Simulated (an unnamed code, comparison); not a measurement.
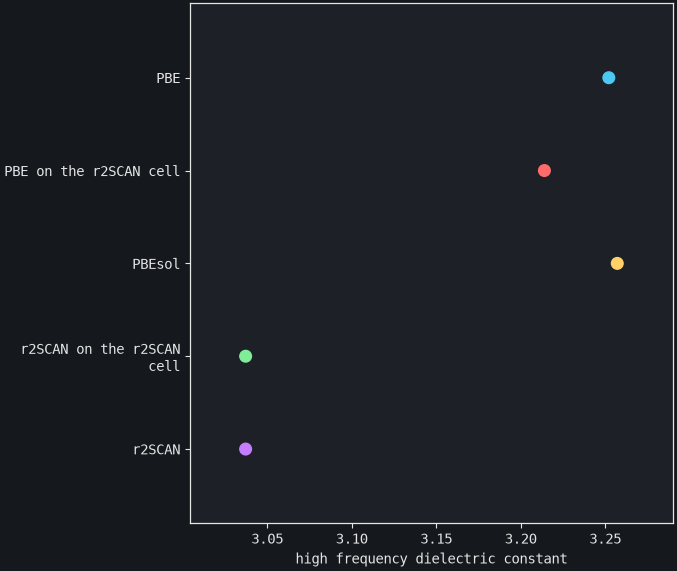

The plot gives the high-frequency dielectric constant parallel to c (extraordinary) of Al₂O₃ (alpha (corundum)), space group R-3c (No. 167) by several levels of theory; the measured value is left out.

Computed with the unnamed code: density functional and related methods for the ideal system with static nuclei, beside a published experiment.

measurement temperature 300 K.

The measurement: generalized spectroscopic ellipsometry; polished m-plane sapphire substrate.

Settings: PBE: 420 eV, k mesh 6×6×6, own relaxed cell; PBE on the r2SCAN cell: 420 eV, k mesh 6×6×6; PBEsol: 420 eV, k mesh 6×6×6, own relaxed cell; r2SCAN on the r2SCAN cell: 500 eV, k mesh 6×6×6; r2SCAN: 500 eV, k mesh 6×6×6, own relaxed cell.

Where does the measured value lie?

The measured value is 3.042. About equally near: r2SCAN on the r2SCAN cell; r2SCAN. From nearest to farthest: r2SCAN on the r2SCAN cell 3.037 (−0.2 %); r2SCAN 3.037 (−0.2 %); PBE on the r2SCAN cell 3.214 (+5.7 %); PBE 3.252 (+6.9 %); PBEsol 3.257 (+7.1 %). The measurement lies within the span of the levels.

Keep in mind: about the measurement and the calculation: same quantity and direction; measured at 300 K by ellipsometry, computed for static nuclei; runs made as convergence tests (coarser mesh, lower cutoff, thinner slab) are left out here.

Notes kept with the whole set of runs made for this paper; some concern runs or levels that aren't shown here:
- Warning in the output of PBE, cutoff lowered to 240 eV gamma on 6×6×6: Warning: basis.ecutwfc = 240 eV is below the records' recommended 420 eV, and the density's cutoff is lower with it unless basis.ecutrho_ratio is high enough to keep the records' density cutoff: compare with a run at a higher cutoff
- Warning in the output of PBE, coarse k mesh gamma on 3×3×3: WARN: field response: ε∞ stands inside a basis, on 4×4×4 points; the force constants stand on the 3×3×3 k-mesh, whose period is 13.34 times the interband length at k = (0.0000, 0.0000, 0.0000), direct gap 5.851 eV, under 14: take them and everything formed from them as unconverged, and compare with a denser kpoints.mp_grid
- The levels marked 'coarse k mesh' or 'cutoff lowered' are unconverged on purpose, to show what the saving costs.
- The runs used are flagged as follows: the cutoff lies below the one recommended for the datasets (PBE, cutoff lowered to 240 eV gamma on 6×6×6); the k mesh is coarse for the response to a field (PBE, coarse k mesh gamma on 3×3×3).

Time and hardware: 14 of the runs behind this (unnamed code) took 4.2 s to 9 min of wall time each (median 36 s), on 1 to 4 threads of various Arm Neoverse and Intel Xeon processors. Of these: PBEsol cell relaxation (10 atoms), 6.8 s on 2 threads; r2SCAN cell relaxation (10 atoms), 9.4 s on 4 threads; PBE+D3(BJ) cell relaxation (10 atoms), 12 s on 4 threads; PBE phonon run (3 runs), 83 s to 9 min each on 1 to 2 threads; r2SCAN phonon run, 4.7 min on 4 threads; PBEsol phonon run, 8.9 min on 2 threads. Launch command of the longest: `dft run input.yaml --threads 2 --pin off --max-ram 5120MiB --backend cpu --events-out ev --progress --plain --runs-dir out`. The times give a sense of scale, and aren't a controlled comparison. The hosts were shared with other jobs. The unnamed code was a development build.
